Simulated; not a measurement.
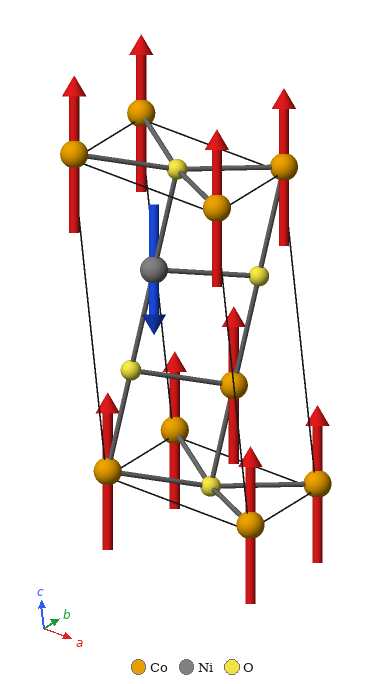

The structure above is drawn in ball-and-stick style and viewed slightly off an axis. The simulation cell is outlined; an atom on or near a face, edge or corner is repeated at each equivalent position. Arrows are the site magnetic moments above 0.25 μB (those induced on non-metal atoms are left out); longer means larger, and red and blue are up and down (without spin-orbit coupling the axis itself is arbitrary).

This is the state reached for Co2NiO3. Run with DFT PBE, scalar-relativistic, plane waves, PAW and these settings: 420 eV cutoff, a 12×12×12 grid in reciprocal space, Gaussian smearing of 0.1 eV, collinear spins.

> What do the arrows say about the order?

Ferrimagnetic (within this cell). Site moments: 2 Co +2.4 μB and 1 Ni −1.4 μB. The net spin moment of the whole cell is 4.0 μB, including what lies between the atoms and on sites without an arrow.

It goes back to a structure based on an entry of the Crystallography Open Database. Cell shown after relaxation with DFT PBE, scalar-relativistic, plane waves, PAW.

Cost: the PBE cell relaxation behind this (6 atoms in its input) took 3.4 min on 2 threads of Intel Xeon 6975P-C (Granite Rapids), with a peak memory of 1.2 GiB. Launch command: `dft run input.yaml --threads 2 --pin off --max-ram 5120MiB --backend cpu --events-out ev --progress --plain --runs-dir out`. The host was shared, and the program was a development build.
